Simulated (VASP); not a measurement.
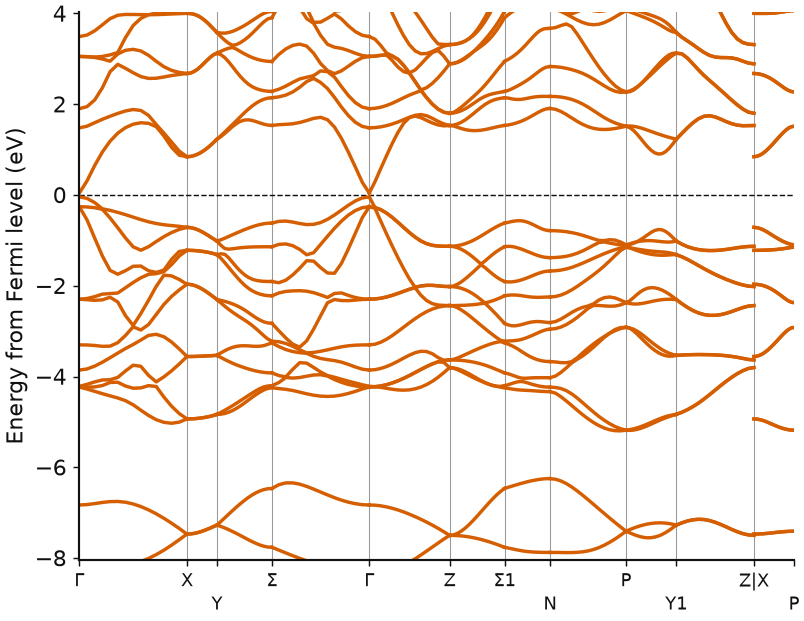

Band structure. Energies are counted from the Fermi level.

Which of these calculations gave it?
A. zincblende CdS, space group F-43m, 2 atoms in the primitive cell (cubic a = 5.886 Å); r2SCAN
B. chalcopyrite-type CdGeAs₂, space group I-42d, 8 atoms in the primitive cell (a = 5.978 Å, c = 11.329 Å (tetragonal axes)); r2SCAN
C. wurtzite GaN, space group P6_3mc, 4 atoms in the cell (a = 3.218 Å, c = 5.244 Å (hexagonal axes)); r2SCAN

B. A semiconductor. The gap along this path is 0.08 eV and direct: both edges lie at Γ. It is not wide against the smearing used. The top valence level at Γ is a single band, not degenerate (spin aside). The top valence band spans 1.2 eV and the lowest conduction band 1.9 eV. A body-centred tetragonal lattice: the path Γ–X–Y–Σ–Γ–Z–Σ1–N–P–Y1–Z|X–P runs through the special points of its Brillouin zone.

Level of theory: r2SCAN, VASP PAW PBE potentials, release 64 (Cd, As, Ge_d), no spin polarisation, no spin-orbit coupling, 6×6×6 k mesh, 520 eV cutoff, Gaussian smearing of 0.02 eV; code VASP 6.6.1.

The PAW data sets were made with another functional. Spin-orbit coupling is left out, which matters for As and Ge. LDA, GGA and most meta-GGA functionals understate gaps. The cell is a database's computed one. In reduced coordinates of the cell that was run, X is (0, 0, 0.5), Y is (−0.139, 0.139, 0.5), Σ is (−0.32, 0.32, 0.32), Z is (0.5, 0.5, −0.5), Σ1 is (0.32, 0.68, −0.32), N is (0, 0.5, 0), P is (0.25, 0.25, 0.25) and Y1 is (0.5, 0.5, −0.139).

Cost: 3 timed runs behind this (r2SCAN band structure; inputs of 2 to 8 atoms) needed 93 s to 29 min of wall time each, on 1 to 2 MPI ranks of Intel Xeon 6975P-C (Granite Rapids). Launch command of the longest: `mpirun -np 2 vasp_std > vasp.out`. The hosts were shared with other jobs.
